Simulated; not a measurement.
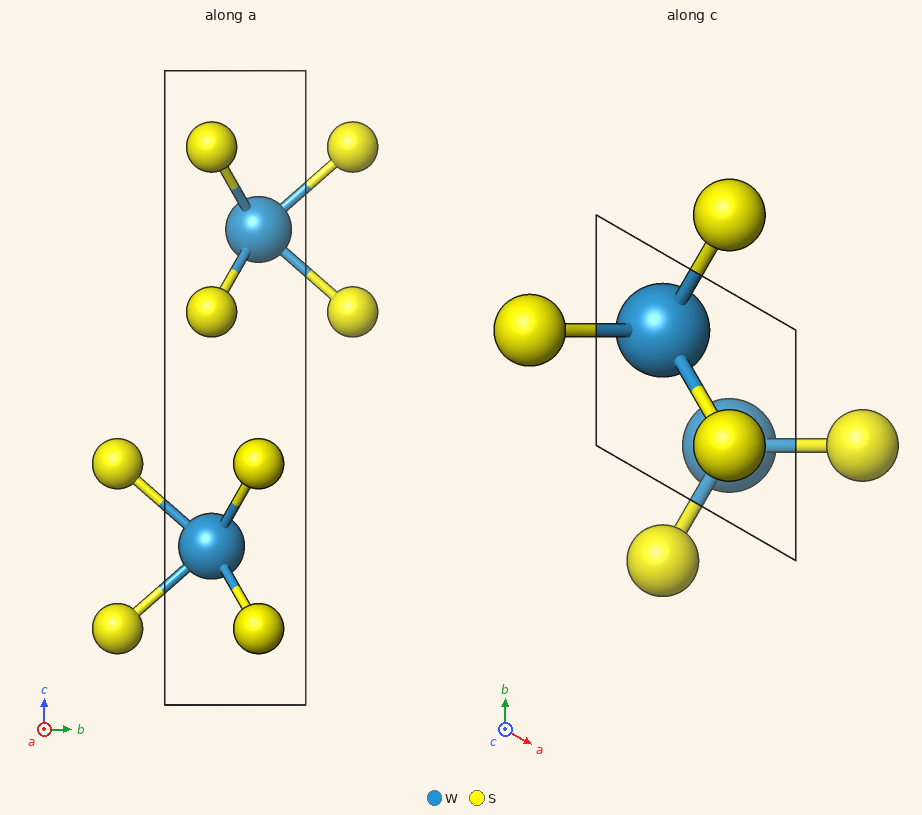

The figure gives a ball-and-stick picture of the atoms, viewed along the a axis and along the c axis. The unit cell is drawn as a box. A few atoms beyond the faces are included.

WS$_{2}$, a = 3.11 Å, b = 3.11 Å, c = 12.13 Å, α = 90.00°, β = 90.00°, γ = 120.00°.

Calculation details: DFT PBEsol+D3(BJ), scalar-relativistic, plane waves, PAW; E_cut = 420 eV, 12×12×4 k-mesh, Gaussian smearing of 0.02 eV, no spin polarisation.

**Predict the gap.**

A semiconductor at this level, with a gap of 0.83 eV.

**Would the cell expand or shrink if it could?**

The computed pressure is -1.0 GPa (stretched: it would shrink). The stress isn't hydrostatic: its largest component is 2.3 GPa in size.

Its origin is a structure listed in the Materials Project. Earlier steps of the study may have refined or changed the cell and positions. It was run through an electronic-structure code as a DFT input.

The run behind this (6 atoms in its input, 3 SCF iterations) took 28 s of wall time on one thread of Arm Neoverse V1, with a peak memory of 0.44 GiB. The host was shared, so the time is rough. The program was a development build.
